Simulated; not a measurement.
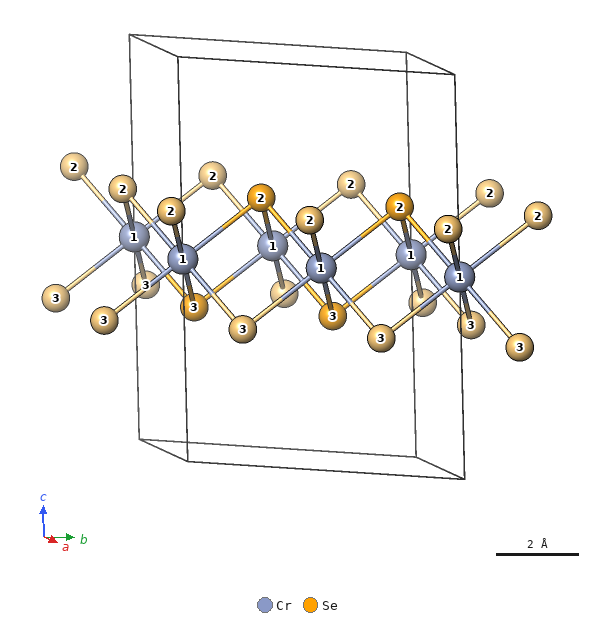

*The structure as given in the input (ball-and-stick view of the 1 × 2 repeat of the cell, with the vacuum cut short, seen slightly off an axis; neighbours outside the cell are drawn fainter; atoms are numbered from 1 in the order of the input).*

Near neighbours in the crystal (not all of them lie inside the picture): Cr has 6 Se at 2.49 Å; Se has 3 Cr at 2.49 Å.

# Single-point calculation, with input and output: CrSe₂

System: CrSe₂ (C2/m, 3 atoms in the cell).
Method: DFT, LDA, all-electron LAPW, scalar-relativistic, no spin polarisation.

The structure derives from a Materials Project entry. It belongs to a series of runs on one base structure; here: no spin polarisation, LAPW. Figures and captions count atoms from 1; the log counts them from 0 in places.

**The input**
```yaml
crystal:
  lattice:
    - [2.9961682516, -1.72888699, 0.0]
    - [2.9961682516, 1.72888699, 0.0]
    - [-0.9536958509, 0.0, 11.7376397644]
  atoms:
    - { symbol: Cr, position: [0.0, 0.0, 0.0] }
    - { symbol: Se, position: [0.68672526, 0.68672526, 0.12704565] }
    - { symbol: Se, position: [0.31327474, 0.31327474, 0.87295435] }
kpoints:
  mp_grid: { grid: [11, 11, 3] }
scf:
  occupations: { method: fermi_dirac, width: 0.1 }
  lower_state_search: "off"
hamiltonian:
  xc: lda
  pseudopotentials: { kind: all_electron, lapw: { basis_error: 0.001 } }
output:
  forces: true
  stress: true
  eigenvalues: false
  populations: true
  dos: { projected: true, de: 0.1, e_range: [-8, 5] }
```

Launched with:
```bash
dft run input.yaml --threads 2 --pin off --max-ram 6144MiB --backend cpu --events-out ev --progress --plain --runs-dir out
```

**Log**
```
settings of this run that can trade accuracy for cost: output.eigenvalues: false. Do not mix this run's numbers with those of runs without the same settings; the input reference describes each key
Cr: projections on atomic orbitals take those of the free atom 1s2 2s2 2p6 3s2 3p6 3d5 4s1, of charge +0.00 (hamiltonian.pseudopotentials.projection_atoms)
Se: projections on atomic orbitals take those of the free atom 1s2 2s2 2p6 3s2 3p6 3d10 4s2 4p4, of charge +0.00 (hamiltonian.pseudopotentials.projection_atoms)
LAPW: plane waves up to 8.758 Å⁻¹, error target 1.0e-3 eV per atom; small_component_spin mean_spin; Cr in spheres of 1.257 Å, 14 of its electrons in bands, Dirac shells []; Se in spheres of 1.235 Å, 24 of its electrons in bands, Dirac shells [] (how accurate: hamiltonian.pseudopotentials.lapw.basis_error, Limitations)
Engine: dft, aarch64-unknown-linux-gnu
Pseudopotentials: kind: all_electron
Pseudopotential: Cr, LAPW, valence charge 14, lapw/all_electron/scalar/gaussian/Cr, Koelling and Harmon's equation, gaussian nucleus
Pseudopotential: Se, LAPW, valence charge 24, lapw/all_electron/scalar/gaussian/Se, Koelling and Harmon's equation, gaussian nucleus
Functional definition: SPW92
  exchange = slater_x
  correlation = pw_c
Crystal: 3 atoms, lattice volume = 121.603 Å³
Basis set: ecut = 292.23457089210154 eV, 1385 PW (Γ), exchange–correlation at level 2
Bands: 38, of which v1, the nominal top of the filled ones, is band 31 counted from 1 (30 counted from 0)
Symmetry: 4 space group operations
Space group: C2/m (ITA 12), of the structure as read, at distance tolerance 5.0e-5 Å
k-points: 102 of 363
Non-local potential: Cr, projectors of the file, none
Non-local potential: Se, projectors of the file, none
Initial density: superposition of atomic densities (neutral atoms: chi_scale 0, normalization atom)
Initial wavefunctions: plane waves of lowest kinetic energy (no species holds an atomic orbital)
Functional: x = slater, c = lda
iter 1 solved again at ethr=1.37e-2 eV; its pass at ethr=1.00e-1 eV (dr2=8.51e0 eV) is discarded
SCF iter   1: F=—  HF=-160624.761857 eV  |F-HF|=—  |Δ(HF+E_count)|=         —  Δρ=6.12e-2  dr2=8.51e0  ethr=1.37e-2  ⟨swp⟩=2.0  Hψ=25105  notcnv=0
preconditioner: auto → LDOS  [metal: Δε(μ)=0.112 eV  Ē_g=9.311 eV  σ=0.100 eV  W_gap=0.27  n_scr=38 (ndim 8)  ℏωp=14.3 eV  f_vac=0.499  D(μ)=2.29/eV (n_scr^D=6)  β→1.0]
SCF iter   2: F=—  HF=-160622.960267 eV  |F-HF|=—  |Δ(HF+E_count)|=    1.80e0  Δρ=4.77e-2  dr2=6.39e0  ethr=1.37e-2  ⟨swp⟩=3.0  Hψ=12045  notcnv=0
iter 3 solved again at ethr=4.42e-4 eV; its pass at ethr=1.03e-2 eV (dr2=2.74e-1 eV) is discarded
SCF iter   3: F=—  HF=-160621.718067 eV  |F-HF|=—  |Δ(HF+E_count)|=    1.24e0  Δρ=1.26e-2  dr2=2.74e-1  ethr=4.42e-4  ⟨swp⟩=2.0  Hψ=19433  notcnv=0
SCF iter   4: F=—  HF=-160621.692253 eV  |F-HF|=—  |Δ(HF+E_count)|=         —  Δρ=4.81e-3  dr2=3.14e-2  ethr=4.42e-4  ⟨swp⟩=2.0  Hψ=11829  notcnv=0
the basis was enlarged: its passes take 258.6 KiB over the memory plan, 2 of 2 planned eigensolver slots
SCF iter   5: F=—  HF=-160621.678220 eV  |F-HF|=—  |Δ(HF+E_count)|=   1.40e-2  Δρ=5.37e-3  dr2=9.11e-2  ethr=5.06e-5  ⟨swp⟩=3.0  Hψ=12048  notcnv=0
SCF iter   6: F=—  HF=-160621.661711 eV  |F-HF|=—  |Δ(HF+E_count)|=   1.65e-2  Δρ=4.59e-4  dr2=4.91e-4  ethr=5.06e-5  ⟨swp⟩=2.0  Hψ=11626  notcnv=0
SCF iter   7: F=—  HF=-160621.661680 eV  |F-HF|=—  |Δ(HF+E_count)|=   3.07e-5  Δρ=2.53e-4  dr2=1.31e-4  ethr=7.93e-7  ⟨swp⟩=2.6  Hψ=11715  notcnv=0
SCF iter   8: F=—  HF=-160621.661667 eV  |F-HF|=—  |Δ(HF+E_count)|=   1.29e-5  Δρ=7.74e-5  dr2=1.86e-5  ethr=2.12e-7  ⟨swp⟩=2.0  Hψ=11626  notcnv=0
SCF iter   9: F=—  HF=-160621.661664 eV  |F-HF|=—  |Δ(HF+E_count)|=   3.01e-6  Δρ=1.94e-5  dr2=1.22e-6  ethr=3.00e-8  ⟨swp⟩=2.0  Hψ=11626  notcnv=0
SCF iter  10: F=-160621.661664 eV  HF=-160621.661664 eV  |F-HF|=4.68e-8  |Δ(HF+E_count)|=   2.08e-7  Δρ=2.56e-6  dr2=2.01e-8  ethr=1.96e-9  ⟨swp⟩=2.0  Hψ=11626  notcnv=0
SCF 1 converged in 10 iterations: F = -160621.661664 eV  dr2 = 2.01e-8
```

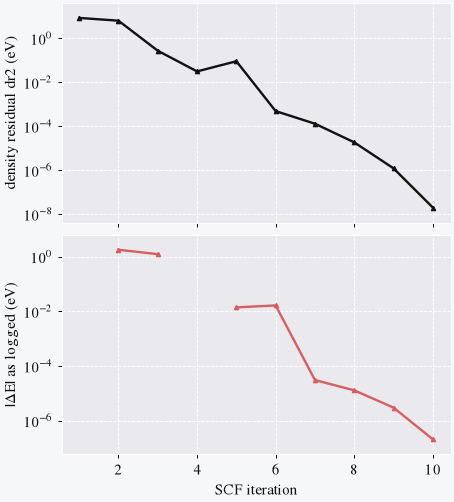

*Convergence of the self-consistent field: density residual dr2 and size of the energy change against the SCF iteration.*

The residual comes down, with one marked jump up, by a factor of about 3, at step 5.

```
SCF converged after 10 iterations
Free energy (F): -160621.661664 eV
Harris-Foulkes:  -160621.661664 eV  (|F-HF|=4.68e-8)
Internal energy: -160621.551692 eV  (E = F + TS)
E sigma→0 (E₀):  -160621.606678 eV
Entropy (-TS):   -0.109972 eV (-36.657 meV/atom)
Fermi energy:    2.611334 eV
--- Per-component energies (eV) ---
  E_band       = -3874.438890
  E_kinetic    = 164008.550590
  E_xc         = -5886.235478
  E_electrostatic = -318743.866803  (all electrons and nuclei)
  E_smearing   = -0.109972  (= −TS)
  E_closure    = 0.000000  (closes the sum)
  E_atoms      = -160602.152784  (free atoms, spherical and without spin; not in F)
  Σ components = -160621.661664   (vs F -160621.661664, Δ=0.00e0)
  Basis errors (estimates in eV, not in F): energy 4.3e-4 per atom: plane waves 4.0e-4 (2.3e-4 summed), levels above the bands 9.1e-32, relativity 4.3e-9, radial functions 3.6e-5, core shells 6.0e-8; eigenvalues (radial functions only) 2.0e-6; not estimated: angular momenta, meshes, grids; target (lapw.basis_error) 1.0e-3; muffin-tin radii Cr 1.257 Å, Se 1.235 Å
--- Forces (eV/Å), atoms counted from 1 ---
  atom   1  Cr     0.00000000     0.00000000    -0.00000000
  atom   2  Se     0.00541209     0.00000000    -0.81331943
  atom   3  Se    -0.00541209    -0.00000000     0.81331943
  max |Σ_I F_I| component: 0.00e0 eV/Å
--- Stress (GPa, compression-positive) ---
       -7.418333       0.000000       0.021291
        0.000000      -7.392498       0.000000
        0.021291       0.000000      -3.194136
  P = ⅓ Tr σ = -6.0017 GPa (-60.017 kbar)
--- Band table (eV; the first three rows and the last of 102) ---
  k-point 0: bands = ["-204.3696", "-204.3696", "-144.4268", "-144.4268", "-144.4267", "-144.4267", "-144.3632", "-144.3632", "-68.6979", "-45.1900", "-45.1899", "-45.1891", "-45.1891", "-45.1442", "-45.1442", "-45.1441", "-45.1441", "-45.1248", "-45.1246", "-40.4325", "-40.4316", "-40.2810", "-11.5820", "-10.5364", "-2.2813", "-0.0303", "-0.0296", "1.0527", "2.0600", "2.0608", "2.5112", "3.0985", "3.1002", "5.4165", "5.4219", "6.8847", "8.5680", "8.7388"]
  k-point 1: bands = ["-204.3696", "-204.3696", "-144.4268", "-144.4268", "-144.4267", "-144.4267", "-144.3632", "-144.3632", "-68.6979", "-45.1900", "-45.1899", "-45.1891", "-45.1891", "-45.1442", "-45.1442", "-45.1441", "-45.1441", "-45.1248", "-45.1246", "-40.4325", "-40.4316", "-40.2810", "-11.5820", "-10.5365", "-2.2810", "-0.0303", "-0.0296", "1.0499", "2.0600", "2.0608", "2.5127", "3.0985", "3.1002", "5.4165", "5.4219", "7.1338", "7.8483", "8.7115"]
  k-point 2: bands = ["-204.3696", "-204.3696", "-144.4268", "-144.4268", "-144.4267", "-144.4267", "-144.3632", "-144.3632", "-68.6977", "-45.1899", "-45.1898", "-45.1892", "-45.1889", "-45.1445", "-45.1444", "-45.1440", "-45.1439", "-45.1248", "-45.1245", "-40.4351", "-40.4324", "-40.2804", "-11.4892", "-10.4844", "-2.1720", "-0.3398", "-0.0034", "1.2958", "1.6741", "1.8632", "2.3286", "3.0910", "3.2030", "4.9169", "5.3147", "7.1014", "8.6777", "9.3618"]
  k-point 101: bands = ["-204.3696", "-204.3696", "-144.4268", "-144.4268", "-144.4267", "-144.4267", "-144.3632", "-144.3632", "-68.6955", "-45.1896", "-45.1888", "-45.1873", "-45.1870", "-45.1455", "-45.1453", "-45.1444", "-45.1437", "-45.1236", "-45.1234", "-40.4655", "-40.4422", "-40.2728", "-9.9208", "-9.9118", "-2.8406", "-1.8696", "-0.3433", "-0.1517", "0.4773", "0.6862", "2.1977", "2.6776", "3.0057", "4.8091", "5.0545", "8.1157", "8.7814", "9.9322"]
--- Löwdin populations: 3 sites ---
  site symbol       q [e]
     0     Cr     23.6203
     1     Se     34.1114
     2     Se     34.1114
  spilling = 0.001706 (of n_electrons = 92.000000)
settings of this run that can trade accuracy for cost: output.eigenvalues: false. Do not mix this run's numbers with those of runs without the same settings; the input reference describes each key
```

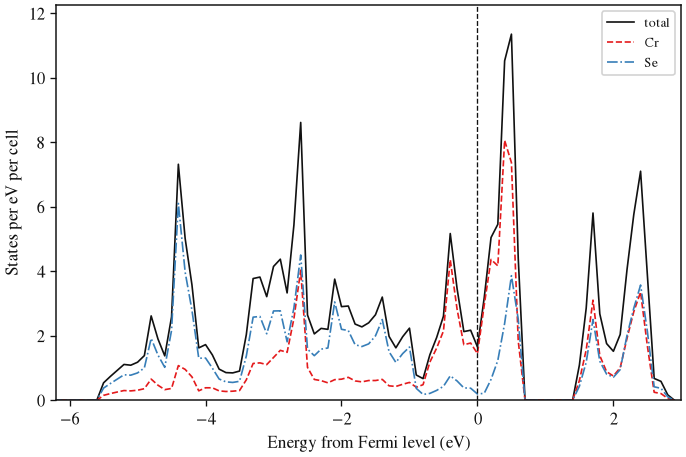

*Density of states (projected on atomic shells), with energies from the Fermi level.*

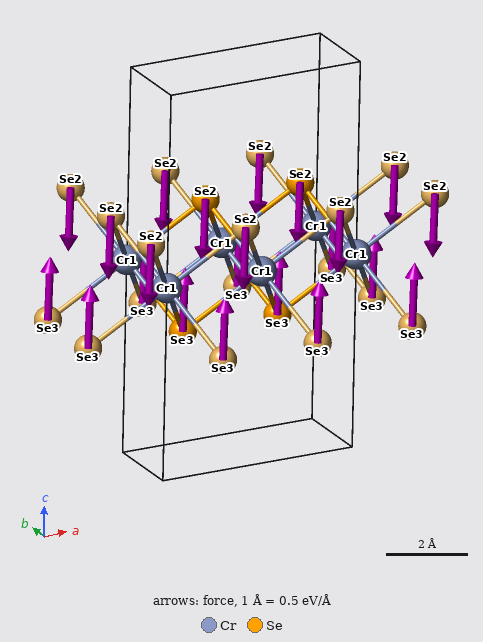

*Forces on the atoms as pink arrows (ball-and-stick view of the 2 × 1 repeat of the cell, with the vacuum cut short, seen slightly off an axis; neighbours outside the cell are drawn fainter; atoms are numbered from 1 in the order of the input).*

The largest act on Se2, Se3 (0.81 eV/Å). The geometry is not a stationary point of this energy.

**Summary**

```tsv
quantity	value
outcome	converged
space group (tolerance 0.01 Å)	C2/m (12)
electrons in bands (core shells apart)	62
free energy	−160621.6617 eV
Fermi energy	2.611 eV
pressure	−6.00 GPa
largest force (length of the vector)	0.813 eV/Å
hardware	2 threads of Arm Neoverse V2, 24 GiB of memory available, shared host
wall time	51 s (CPU time 1.7 min)
peak memory	1 GiB
```

**Notes**

The run has no spin polarisation, so a magnetic state may lie lower.
